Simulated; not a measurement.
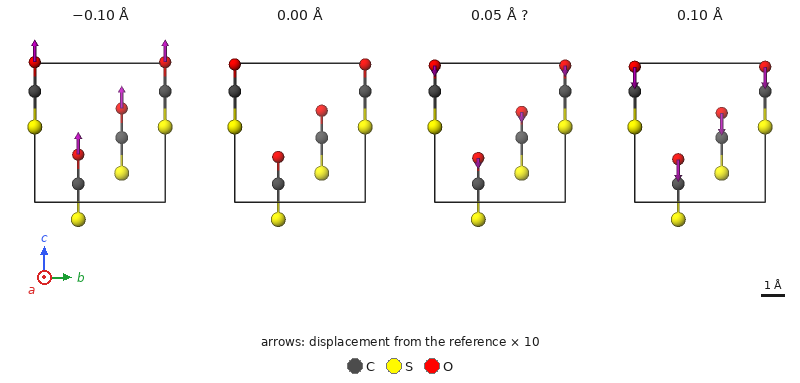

A crystal of CSO (R3m): the whole O sublattice is shifted rigidly, towards the nearest copy of atom 2 (S) at 2.735 Å, all else fixed. The picture is a ball-and-stick view of the conventional cell (3 times the calculation's cell), seen along the a axis. Purple arrows: displacements from the reference. Lengths and directions refer to the drawn axes.

Computed with DFT PBEsol, scalar-relativistic, plane waves, PAW. Settings: plane-wave cutoff 420 eV; k-point mesh 6 × 6 × 6; occupations gaussian; smearing width 0.05 eV; no spin polarisation. Energies (free energies at the smearing named) are counted from the cell as listed in its source, which wasn't relaxed.

| displacement (Å) | ΔE (meV/cell) |
| --- | --- |
| −0.1000 | 439 |
| −0.0750 | 275 |
| −0.0500 | 142 |
| −0.0250 | 48 |
| 0.0000 | 0 |
| 0.0250 | 7 |
| 0.0500 | ? |
| 0.0750 | 227 |
| 0.0875 | 335 |
| 0.1000 | 467 |

Q: Fill in the missing row.

A: A straight line between the two neighbours gives 117 meV/cell. A cubic through the four nearest rows (0.0000, 0.0250, 0.0750, 0.0875) gives, with Lagrange weights, (−0.1429)(0) + (0.6000)(7) + (1.0000)(227) + (−0.4571)(335) = 78 meV/cell. The calculation gives 78 meV/cell, so the cubic is right to the digits shown and the straight line 39 meV/cell too high, as the curve bends upwards here.

The whole profile:

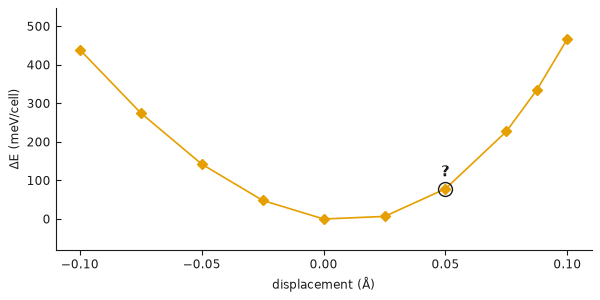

Run times: 10 of the runs behind this (PBEsol single point; inputs of 3 atoms) needed 3.3 to 3.6 s of wall time each (median 3.4 s), on one thread (processor not recorded). The program was a development build.
